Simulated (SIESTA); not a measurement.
**A series of single points on Ni**

System: Ni (1 atom in the cell).
Method: Kohn-Sham DFT of a periodic cell, PBEsol, PseudoDojo 0.4 standard, converted to PSML, spin-polarised (SIESTA 5.4.2).

The 7 runs differ only in the geometry, by an even scaling of the cell at fixed fractional positions. The structure derives from a Materials Project entry.

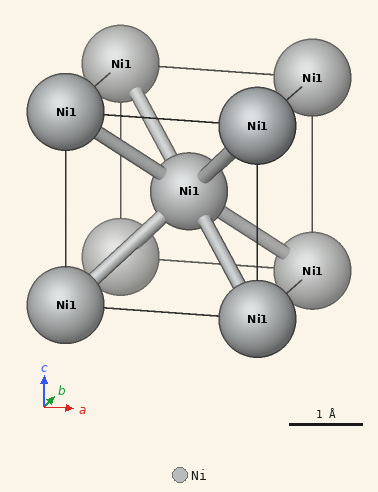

Figure 1. The structure of run 4 (ball-and-stick view of the cell 2 times as large as that of the calculation, set on its symmetry axes, seen slightly off an axis; atoms are numbered from 1 in the order of the input). An atom can appear more than once, as a periodic image.

**Input of run 4**
```
SystemName                      Ni
SystemLabel                     Ni
NumberOfSpecies                 1
NumberOfAtoms                   1
%block ChemicalSpeciesLabel
  1  28 Ni
%endblock ChemicalSpeciesLabel

LatticeConstant                 1.0 Ang
%block LatticeVectors
    -1.3837154700     1.3837154700     1.3837154700
     1.3837154700    -1.3837154700     1.3837154700
     1.3837154700     1.3837154700    -1.3837154700
%endblock LatticeVectors
AtomicCoordinatesFormat         Fractional
%block AtomicCoordinatesAndAtomicSpecies
     0.0000000000     0.0000000000     0.0000000000  1  Ni
%endblock AtomicCoordinatesAndAtomicSpecies

%block kgrid.MonkhorstPack
   13   0   0  0.0
    0  13   0  0.0
    0   0  13  0.0
%endblock kgrid.MonkhorstPack
XC.Functional                   GGA
XC.Authors                      PBEsol
PAO.BasisSize                   DZP
PAO.EnergyShift                 0.003 Ry
Mesh.Cutoff                     800 Ry
Spin                            polarized
%block DM.InitSpin
    1   1.000
%endblock DM.InitSpin
OccupationFunction              FD
ElectronicTemperature           0.05 eV
MaxSCFIterations                200
SCF.MustConverge                false
SCF.Mixer.Method                Pulay
SCF.Mixer.Weight                0.1
SCF.Mixer.History               10
SCF.DM.Tolerance                5.0e-05
SCF.H.Tolerance                 1.0e-03 eV
WriteForces                     true
Charge.Mulliken                 end
%block PAO.Basis
  Ni 5
  n=3 0 2
    2.437 0.000
  n=4 0 2
    7.067 0.000
  n=3 1 2
    2.721 0.000
  n=4 1 1
    7.067
  n=3 2 2
    4.466 0.000
%endblock PAO.Basis
```

Command:
```bash
siesta Ni.fdf > Ni.out 2>&1
```

Lattice vectors (Å) and fractional positions of run 4:
```
  -1.383715    1.383715    1.383715
   1.383715   -1.383715    1.383715
   1.383715    1.383715   -1.383715
Ni  0.000000  0.000000  0.000000
```

Run 3 differs from it as follows:
```diff
-    -1.3837154700     1.3837154700     1.3837154700
-     1.3837154700    -1.3837154700     1.3837154700
-     1.3837154700     1.3837154700    -1.3837154700
+    -1.3744285092     1.3744285092     1.3744285092
+     1.3744285092    -1.3744285092     1.3744285092
+     1.3744285092     1.3744285092    -1.3744285092
```

**Results, with one run withheld**

| run | volume per atom (Å³) | free energy per atom, from the lowest run given (meV) | pressure (GPa) |
| --- | --- | --- | --- |
| 1 | 9.962 | 12.68 | 11.04 |
| 2 | 10.174 | 1.97 | 5.31 |
| 3 | 10.385 | ? | ? |
| 4 | 10.597 | 0.00 | −3.37 |
| 5 | 10.809 | 7.25 | −7.35 |
| 6 | 11.021 | 19.93 | −11.63 |
| 7 | 11.233 | 37.34 | −14.39 |

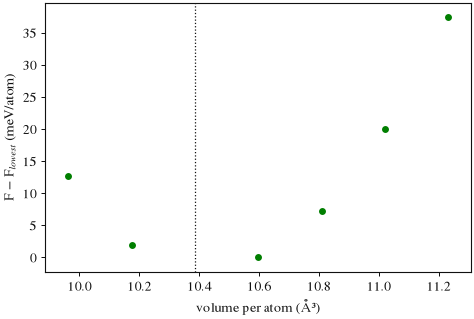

Figure 2. Free energy per atom of the runs given; the dotted line marks run 3.

What should run 3 give?

A cubic polynomial in V^(−2/3) (the Birch–Murnaghan form), fitted to the 6 runs given, misses them by at most 0.13 meV per atom. With x = V^(−2/3) − 0.20702 Å⁻², it reads F = 0.32913 − 1912.2 x + 3.7511e+05 x² − 9.8886e+05 x³ (meV per atom). At run 3 it gives −2.04 meV per atom, and the run itself gives −2.02. The slope of the fit gives a pressure −dF/dV of 0.78 GPa there, and the run prints 0.74 GPa. The fit has its minimum at 10.421 Å³ per atom, where V d²F/dV² gives 221 GPa: the bulk modulus at this level, since symmetry fixes the shape and the positions.

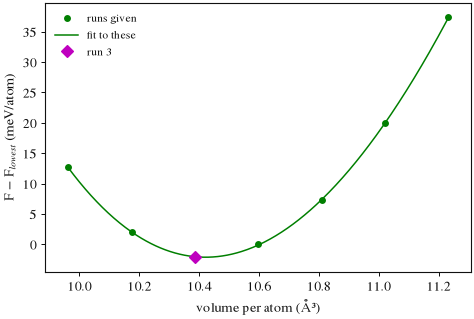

Figure 3. The fit and the withheld run.

**Some lines of the output (run 3)**
```
[...]
outcell: Cell volume (Ang**3)        :     10.3855
stepf: Fermi-Dirac step function
siesta: Etot    =     -4560.315930
siesta: FreeEng =     -4560.333512
        iscf     Eharris(eV)        E_KS(eV)     FreeEng(eV)     dDmax    Ef(eV) dHmax(eV)
siesta: E_KS(eV) =            -4561.5190
siesta: E_KS - E_eggbox =     -4561.5190
siesta: Etot    =     -4561.519025
siesta: FreeEng =     -4561.534156
siesta:         Fermi =      -5.341101
siesta: Cell volume =         10.385477 Ang**3
    Orbital volume contribution        =           0.742381 eV
```

Notes: Points of doubt noted for this run: mulliken charges of long orbitals. With a small basis of atomic orbitals these values can differ much from converged plane-wave results.

Cost: 7 timed runs behind this (PBEsol single point) took 61 to 96 s of wall time each (median 75 s), on one thread of Arm Neoverse V1. Launch command of the longest: `siesta < Ni.fdf > Ni.out 2>&1`. The hosts were shared with other jobs.
